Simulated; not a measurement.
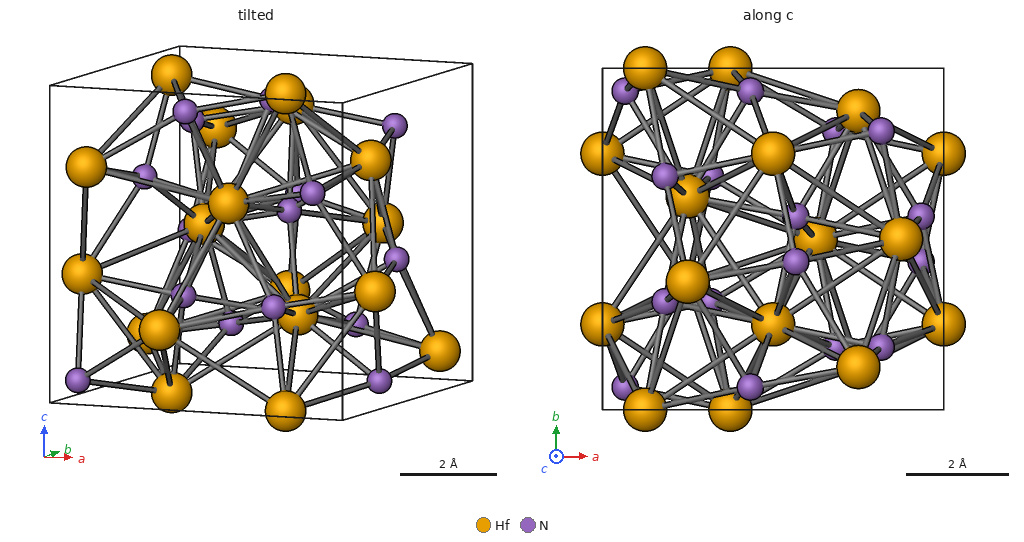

Crystal structure, ball-and-stick style, seen slightly off an axis and along the c axis. Thin lines show the conventional unit cell, with boundary atoms drawn in all their periodic places.

Hf$_{3}$N$_{4}$, space group I-43d (No. 220), a = 6.734 Å, b = 6.734 Å, c = 6.734 Å, α = 90.00°, β = 90.00°, γ = 90.00°. The model was built from a structure as deposited in the Crystallography Open Database. Earlier steps of the study, as a rule a relaxation of our own, may have changed the cell and positions, so they can lie some per cent off the listed ones. A calculation with the program used it as input.

This one geometry was computed with an electronic-structure code (DFT, plane waves, PAW) at three levels of theory: r2SCAN, PBEsol and PBE.

### Which level gives the highest pressure at this volume, and what does that say about its equilibrium volume?

Highest: PBE (0.0 GPa), which points to the largest equilibrium volume. Lowest, with the smallest volume: PBEsol (-8.4 GPa). Levels within 0.5 GPa of each other can't be told apart.

### How does the band gap change with the level of theory?

PBEsol: a gap of 0.95 eV, direct; PBE: a gap of 1.04 eV, direct; r2SCAN: a gap of 1.38 eV, direct.

### Collect the results in a table.

| level | cutoff (eV) | k-mesh of the run's cell | gap (eV) | pressure (GPa) |
| --- | --- | --- | --- | --- |
| r2SCAN | 500 | 6×6×6 | 1.38 | -4.4 |
| PBEsol | 420 | 6×6×6 | 0.95 | -8.4 |
| PBE | 420 | 6×6×6 | 1.04 | 0.0 |

Gaps are taken on the k-mesh or band path of each run.

Wall time of the runs with 14 atoms in the input: PBE single point, 84 s; PBEsol single point, 1.7 min; r2SCAN single point, 2.5 min. They ran on 4 threads of Intel Xeon at 2.5 GHz (Skylake/Cascade Lake). Launch command: `dft run input.yaml --threads 4 --pin off --max-ram 10240MiB --backend cpu --events-out ev --progress --plain --runs-dir out`. Each time covers all that its run computed. The hosts were shared with other jobs. The program was a development build.
